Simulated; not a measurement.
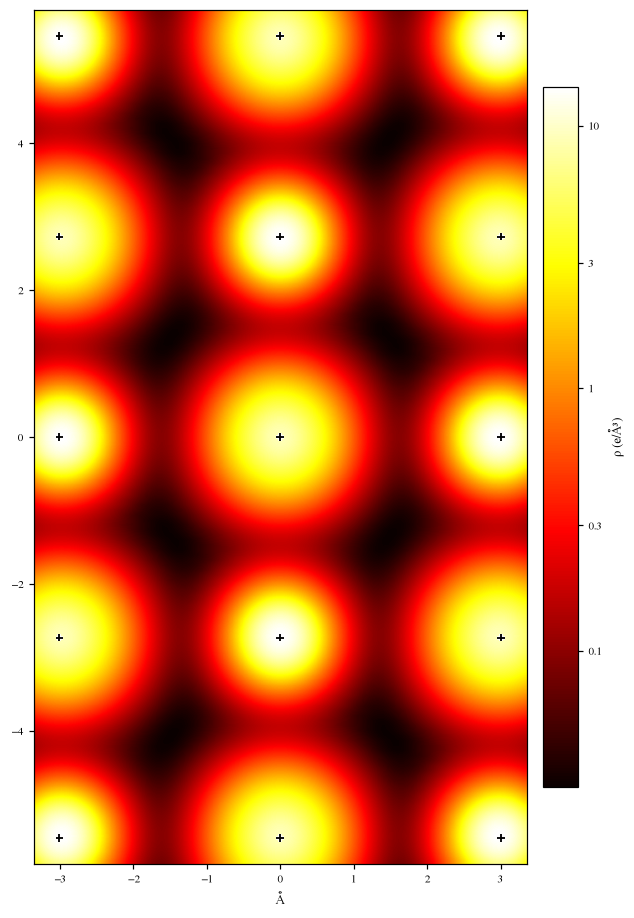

The valence pseudo-density on a plane through atoms (crosses mark nuclei in the plane).

These are results of an electronic-structure code, DFT PBE+D3(BJ), scalar-relativistic, plane waves, PAW, not measurements.

Candidates:
A. TlF, a = 3.86 Å, b = 3.86 Å, c = 6.01 Å, α = 90.00°, β = 90.00°, γ = 90.00°. Space group I4/mmm.
B. GaP (slab), a = 3.88 Å, b = 3.88 Å, c = 18.29 Å, α = 90.00°, β = 90.00°, γ = 120.00°. 

Q: Which system is this?

A: Candidate A: TlF on the (11̄0) plane of the conventional cell, which holds Tl and F. Tl–F (2.73 Å): the density is about 0.19 e/Å³ at the midpoint, with its minimum of 0.17 e/Å³ about 1.5 Å from Tl. Tl–F (3.01 Å): ρ is about 0.11 e/Å³ halfway, with its minimum of 0.1 e/Å³ about 1.7 Å from Tl.

Time and hardware: of two timed runs behind this (PBE+D3(BJ) single point), the shorter took 2.9 s of wall time and the longer 14 s, on one thread of Arm Neoverse V2. Shared hosts; development build.
